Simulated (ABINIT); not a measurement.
# TePtSe (P3m1) in ABINIT: single point with PBEsol

Aim: the single point of TePtSe with PBEsol.

Program: ABINIT 10.8.3 (patched build). These are calculated values, not measurements. Logs are shortened: lines on timing, memory, paths and dates and some standing lists are left out, and cuts for length are marked. The log counts tension as positive stress, the text compression.

**1. The undisturbed crystal**

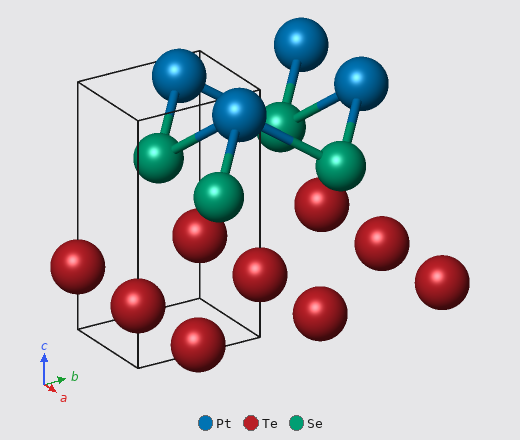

The structure, seen slightly off an axis (platinum blue, tellurium red, selenium teal).

The cell comes from a database or a generator and needn't be the stable form of this composition.

**2. Single point, PBEsol (atoms moved at random, drawn with an rms of 0.05 Å)**

File run.abi:

```
pp_dirpath "./"
pseudos "Pt.upf, Te.upf, Se.upf"

acell 3*1.0 Angstrom
rprim
     3.9076674072     0.0000000000     0.0000000000
    -1.9538337036     3.3841392442     0.0000000000
     0.0000000000     0.0000000000     5.3424144800
ntypat 3
znucl 78 52 34
natom 3
typat 1 2 3
xred
     0.3214920000     0.6628820000     0.9948040000
     0.0059540000     0.0133960000     0.2537730000
     0.6692160000     0.3291820000     0.7509280000
chkprim 0
chksymtnons 0
tolsym 1.0e-6

ecut 1170.089609 eV

kptopt 1
ngkpt 8 8 5
nshiftk 1
shiftk 0.0 0.0 0.0

ixc -116133

nband 30
occopt 3
tsmear 0.05 eV

nstep 100
tolvrs 1.0e-10

iomode 3
prtwf 0
prtden 0
prteig 0
prtebands 0
enunit 2
```

Potentials or basis: PseudoDojo NC SR PBEsol v0.4.1 standard.

On the command line:

```console
> abinit run.abi > log 2>&1
```

run.abo:

```text
.Version 10.8.3 of ABINIT
 Symmetries : space group P1 (#  1); Bravais aP (primitive triclinic)
================================================================================
 Values of the parameters that define the memory need of the present run
     intxc =       0    ionmov =       0      iscf =       7    lmnmax =       8
     lnmax =       8     mgfft =      60  mpssoang =       4    mqgrid =    3001
     natom =       3  nloc_mem =       1    nspden =       1   nspinor =       1
    nsppol =       1      nsym =       1    n1xccc =    2501    ntypat =       3
    occopt =       3   xclevel =       2
       mpw =        6454          nfft =      121500          nkpt =         162
================================================================================
================================================================================

--------------------------------------------------------------------------------
------------- Echo of variables that govern the present computation ------------
--------------------------------------------------------------------------------
 -outvars: echo values of preprocessed input variables --------
            acell      1.8897261259E+00  1.8897261259E+00  1.8897261259E+00 Bohr
              amu      1.95080000E+02  1.27600000E+02  7.89600000E+01
          chkprim           0
      chksymtnons           0
             ecut      4.30000000E+01 Hartree
           enunit           2
                       outvar_i_n : Printing only first  50 k-points.
              ixc     -116133
                       outvar_i_n : Printing only first  50 k-points.
         kptrlatt        8    0    0      0    8    0      0    0    5
          kptrlen      5.04785011E+01
            natom           3
            nband          30
            ngfft          45      45      60
             nkpt         162
            nstep         100
             nsym           1
           ntypat           3
                       prtocc : prtvol=0, do not print more k-points.
           occopt           3
           prtden           0
        prtebands           0
           prteig           0
            prtwf           0
            rprim      3.9076674072E+00  0.0000000000E+00  0.0000000000E+00
                      -1.9538337036E+00  3.3841392442E+00  0.0000000000E+00
                       0.0000000000E+00  0.0000000000E+00  5.3424144800E+00
          spgroup           1
           tolsym      1.00000000E-06
           tolvrs      1.00000000E-10
           tsmear      1.83746611E-03 Hartree
            typat      1  2  3
                       outvars : Printing only first  50 k-points.
           xangst     -3.8877383034E-02  2.2432849905E+00  5.3146552944E+00
                      -2.9073045510E-03  4.5333929315E-02  1.3557605498E+00
                       1.9719066654E+00  1.1139977247E+00  4.0117686206E+00
            xcart     -7.3467606427E-02  4.2391942544E+00  1.0043242960E+01
                      -5.4940093659E-03  8.5668710617E-02  2.5620161315E+00
                       3.7263635434E+00  2.1051506045E+00  7.5811439735E+00
             xred      3.2149200000E-01  6.6288200000E-01  9.9480400000E-01
                       5.9540000000E-03  1.3396000000E-02  2.5377300000E-01
                       6.6921600000E-01  3.2918200000E-01  7.5092800000E-01
            znucl       78.00000   52.00000   34.00000

================================================================================

 chkinp: Checking input parameters for consistency.

================================================================================
== DATASET  1 ==================================================================

--- !DatasetInfo
iteration_state: {dtset: 1, }
dimensions: {natom: 3, nkpt: 162, mband: 30, nsppol: 1, nspinor: 1, nspden: 1, mpw: 6454, }
cutoff_energies: {ecut:  43.0, pawecutdg:  -1.0, }
electrons: {nelect:   5.00000000E+01, charge:   0.00000000E+00, occopt:   3.00000000E+00, tsmear:   1.83746611E-03, }
meta: {optdriver: 0, ionmov: 0, optcell: 0, iscf: 7, paral_kgb: 0, }
...

 Real(R)+Recip(G) space primitive vectors, cartesian coordinates (Bohr,Bohr^-1):
 R(1)=  7.3844212  0.0000000  0.0000000  G(1)=  0.1354202  0.0781849  0.0000000
 R(2)= -3.6922106  6.3950963  0.0000000  G(2)=  0.0000000  0.1563698  0.0000000
 R(3)=  0.0000000  0.0000000 10.0957002  G(3)=  0.0000000  0.0000000  0.0990521
 Unit cell volume ucvol=  4.7676020E+02 bohr^3
 Angles (23,13,12)=  9.00000000E+01  9.00000000E+01  1.20000000E+02 degrees

 getcut: wavevector=  0.0000  0.0000  0.0000  ngfft=  45  45  60
         ecut(hartree)=     43.000   => boxcut(ratio)=   2.01333

--- Pseudopotential description ------------------------------------------------
- pspini: atom type   1  psp file is ./Pt.upf
12 -116133 3 -1 1358                          pspcod,pspxc,lmax,lloc,mmax
     nproj     2     2     2     2

- pspini: atom type   2  psp file is ./Te.upf
12 -116133 2 -1 1294                          pspcod,pspxc,lmax,lloc,mmax
     nproj     2     2     2     0

- pspini: atom type   3  psp file is ./Se.upf
12 -116133 2 -1 1198                          pspcod,pspxc,lmax,lloc,mmax
     nproj     2     2     2     0

   4.62726227E+03                                ecore*ucvol(ha*bohr**3)
--------------------------------------------------------------------------------

================================================================================

--- !BeginCycle
iteration_state: {dtset: 1, }
solver: {iscf: 7, nstep: 100, nline: 4, wfoptalg: 0, }
tolerances: {tolvrs: 1.00E-10, }
...

     iter   Etot(hartree)      deltaE(h)  residm     vres2
 ETOT  1  -355.34674757897    -3.553E+02 1.639E+00 1.744E+03
 ETOT  2  -355.71542229659    -3.687E-01 6.204E-02 6.195E+03
 ETOT  3  -356.34741297330    -6.320E-01 1.506E-02 3.864E+02
 ETOT  4  -356.37058384797    -2.317E-02 1.062E-02 1.527E+02
 ETOT  5  -356.38415720534    -1.357E-02 4.907E-03 7.951E+00
 ETOT  6  -356.38496259071    -8.054E-04 4.185E-03 3.501E-02
 ETOT  7  -356.38496222996     3.607E-07 1.520E-03 4.376E-02
 ETOT  8  -356.38496470946    -2.479E-06 1.229E-03 8.023E-03
 ETOT  9  -356.38496535160    -6.421E-07 1.959E-03 1.154E-03
 ETOT 10  -356.38496545923    -1.076E-07 1.230E-03 7.558E-06
 ETOT 11  -356.38496545991    -6.827E-10 2.092E-03 5.236E-08
 ETOT 12  -356.38496545992    -1.450E-11 7.370E-04 9.321E-10
 ETOT 13  -356.38496545992     3.240E-12 9.915E-04 3.339E-10
 ETOT 14  -356.38496545992     2.160E-12 4.668E-04 4.519E-12

 At SCF step   14       vres2   =  4.52E-12 < tolvrs=  1.00E-10 =>converged.

 Cartesian components of stress tensor (hartree/bohr^3)
  sigma(1 1)=  9.53530359E-05  sigma(3 2)=  4.44632962E-05
  sigma(2 2)=  4.57608386E-05  sigma(3 1)= -1.30122195E-06
  sigma(3 3)=  1.16128671E-04  sigma(2 1)=  4.56655216E-06

--- !ResultsGS
iteration_state: {dtset: 1, }
comment   : Summary of ground state results
lattice_vectors:
- [  7.3844212,   0.0000000,   0.0000000, ]
- [ -3.6922106,   6.3950963,   0.0000000, ]
- [  0.0000000,   0.0000000,  10.0957002, ]
lattice_lengths: [   7.38442,    7.38442,   10.09570, ]
lattice_angles: [ 90.000,  90.000, 120.000, ] # degrees, (23, 13, 12)
lattice_volume:   4.7676020E+02
convergence: {deltae:  2.160E-12, res2:  4.519E-12, residm:  4.668E-04, diffor: null, }
etotal    :  -3.56384965E+02
entropy   :   0.00000000E+00
fermie    :   2.75112739E-01
cartesian_stress_tensor: # hartree/bohr^3
- [  9.53530359E-05,   4.56655216E-06,  -1.30122195E-06, ]
- [  4.56655216E-06,   4.57608386E-05,   4.44632962E-05, ]
- [ -1.30122195E-06,   4.44632962E-05,   1.16128671E-04, ]
pressure_GPa:  -2.5228E+00
xred      :
- [  3.2149E-01,   6.6288E-01,   9.9480E-01, Pt]
- [  5.9540E-03,   1.3396E-02,   2.5377E-01, Te]
- [  6.6922E-01,   3.2918E-01,   7.5093E-01, Se]
cartesian_forces: # hartree/bohr
- [  9.76523486E-03,   8.56217618E-03,  -8.38579807E-03, ]
- [ -4.52786603E-03,  -8.50457914E-03,   2.03543945E-03, ]
- [ -5.23736883E-03,  -5.75970321E-05,   6.35035862E-03, ]
force_length_stats: {min:   8.23167081E-03, max:   1.54593752E-02, mean:   1.11795017E-02, }
...

 Integrated electronic density in atomic spheres:
 ------------------------------------------------
 Atom  Sphere_radius  Integrated_density
    1        2.00000         14.48943073
    2        2.00000         11.91953493
    3        2.00000         13.15341050
================================================================================

 ----iterations are completed or convergence reached----

 Mean square residual over all n,k,spin=   62.811E-08; max=  46.683E-05
 reduced coordinates (array xred) for    3 atoms
       0.321492000000      0.662882000000      0.994804000000
       0.005954000000      0.013396000000      0.253773000000
       0.669216000000      0.329182000000      0.750928000000
 rms dE/dt=  4.9038E-02; max dE/dt=  8.4659E-02; dE/dt below (all hartree)
    1      -0.072112056614     -0.018699026344      0.084659277020
    2       0.033434220532      0.037671379634     -0.020550412912
    3       0.038673488013     -0.018967518528     -0.064112543312

 cartesian coordinates (angstrom) at end:
    1     -0.03887738303423     2.24328499047378     5.31465529436192
    2     -0.00290730455096     0.04533392931530     1.35576054983304
    3      1.97190666535830     1.11399772468424     4.01176862063744

 cartesian forces (hartree/bohr) at end:
    1      0.00976523486341     0.00856217617684    -0.00838579807153
    2     -0.00452786603375    -0.00850457914471     0.00203543945112
    3     -0.00523736882966    -0.00005759703213     0.00635035862041
 frms,max,avg= 6.6976375E-03 9.7652349E-03   1.963E-07 -1.387E-07  1.215E-07 h/b

 cartesian forces (eV/Angstrom) at end:
    1      0.50214856640882     0.44028480140820    -0.43121507456973
    2     -0.23283223286905    -0.43732304293350     0.10466650487050
    3     -0.26931633353977    -0.00296175847470     0.32654856969923
 frms,max,avg= 3.4440637E-01 5.0214857E-01   1.009E-05 -7.132E-06  6.247E-06 e/A
 length scales=  1.889726125908  1.889726125908  1.889726125908 bohr
              =  1.000000000000  1.000000000000  1.000000000000 angstroms
 Fermi (or HOMO) energy (hartree) =   0.27511   Average Vxc (hartree)=  -0.41447
 Eigenvalues (hartree) for nkpt= 162  k points:
 kpt#   1, nband= 30, wtk=  0.00313, kpt=  0.0000  0.0000  0.0000 (reduced coord)
  -3.37458   -1.68938   -1.68799   -1.68650   -1.50093   -1.50092   -1.50053   -1.50028
  -1.50023   -1.10379   -1.10367   -1.10317   -1.10293   -1.10279   -0.26029   -0.15520
   0.03199    0.06409    0.06610    0.13958    0.14053    0.18126    0.24657    0.25253
   0.30224    0.32529    0.33073    0.38631    0.43293    0.51465
      occupation numbers for kpt#   1
   2.00000    2.00000    2.00000    2.00000    2.00000    2.00000    2.00000    2.00000
   2.00000    2.00000    2.00000    2.00000    2.00000    2.00000    2.00000    2.00000
   2.00000    2.00000    2.00000    2.00000    2.00000    2.00000    2.00000    1.99999
   0.00000    0.00000    0.00000    0.00000    0.00000    0.00000
 prteigrs : prtvol=0 or 1, do not print more k-points.

 Fermi (or HOMO) energy (eV) =   7.48620   Average Vxc (eV)= -11.27823
 Eigenvalues (   eV  ) for nkpt= 162  k points:
 kpt#   1, nband= 30, wtk=  0.00313, kpt=  0.0000  0.0000  0.0000 (reduced coord)
 -91.82707  -45.97039  -45.93246  -45.89210  -40.84246  -40.84215  -40.83142  -40.82460
 -40.82322  -30.03569  -30.03252  -30.01890  -30.01222  -30.00846   -7.08282   -4.22313
   0.87047    1.74399    1.79854    3.79830    3.82393    4.93240    6.70953    6.87177
   8.22447    8.85167    8.99966   10.51210   11.78071   14.00436
 prteigrs : prtvol=0 or 1, do not print more k-points.

--- !EnergyTerms
iteration_state     : {dtset: 1, }
comment             : Components of total free energy in Hartree
kinetic             :  1.72599525842706E+02
hartree             :  9.34099974412212E+01
xc                  : -7.19902700853755E+01
Ewald energy        : -2.08393768140607E+02
psp_core            :  9.70563863921393E+00
local_psp           : -2.77371994816284E+02
non_local_psp       : -7.43438179500028E+01
internal            : -3.56384689069128E+02
'-kT*entropy'       : -2.76390789215431E-04
total_energy        : -3.56384965459917E+02
total_energy_eV     : -9.69772894739040E+03
band_energy         : -4.12589972234128E+01
...

 Cartesian components of stress tensor (hartree/bohr^3)
  sigma(1 1)=  9.53530359E-05  sigma(3 2)=  4.44632962E-05
  sigma(2 2)=  4.57608386E-05  sigma(3 1)= -1.30122195E-06
  sigma(3 3)=  1.16128671E-04  sigma(2 1)=  4.56655216E-06

-Cartesian components of stress tensor (GPa)         [Pressure= -2.5228E+00 GPa]
- sigma(1 1)=  2.80538317E+00  sigma(3 2)=  1.30815534E+00
- sigma(2 2)=  1.34633035E+00  sigma(3 1)= -3.82832716E-02
- sigma(3 3)=  3.41662345E+00  sigma(2 1)=  1.34352603E-01

== END DATASET(S) ==============================================================
================================================================================

 -outvars: echo values of variables after computation  --------
            acell      1.8897261259E+00  1.8897261259E+00  1.8897261259E+00 Bohr
           etotal     -3.5638496546E+02
            fcart      9.7652348634E-03  8.5621761768E-03 -8.3857980715E-03
                      -4.5278660337E-03 -8.5045791447E-03  2.0354394511E-03
                      -5.2373688297E-03 -5.7597032131E-05  6.3503586204E-03
            rprim      3.9076674072E+00  0.0000000000E+00  0.0000000000E+00
                      -1.9538337036E+00  3.3841392442E+00  0.0000000000E+00
                       0.0000000000E+00  0.0000000000E+00  5.3424144800E+00
           strten      9.5353035871E-05  4.5760838628E-05  1.1612867052E-04
                       4.4463296229E-05 -1.3012219532E-06  4.5665521642E-06
           xangst     -3.8877383034E-02  2.2432849905E+00  5.3146552944E+00
                      -2.9073045510E-03  4.5333929315E-02  1.3557605498E+00
                       1.9719066654E+00  1.1139977247E+00  4.0117686206E+00
             xred      3.2149200000E-01  6.6288200000E-01  9.9480400000E-01
                       5.9540000000E-03  1.3396000000E-02  2.5377300000E-01
                       6.6921600000E-01  3.2918200000E-01  7.5092800000E-01
 Calculation completed.
```

Wall time 30 min (1 thread of Arm Neoverse V1, shared host); peak memory 0.55 GiB.

What came out:

- Free energy: -9697.7289 eV
- Pressure: -2.5 GPa
- Largest force: 0.795 eV/Å
- Band gap on the k mesh: none (metal or under the smearing width)
- Valence electrons inside the program's atomic spheres: Pt 14.49; Te 11.92; Se 13.15

Forces on the atoms (eV/Å):
```
Pt   0.502  0.440 -0.431
Te  -0.233 -0.437  0.105
Se  -0.269 -0.003  0.327
```
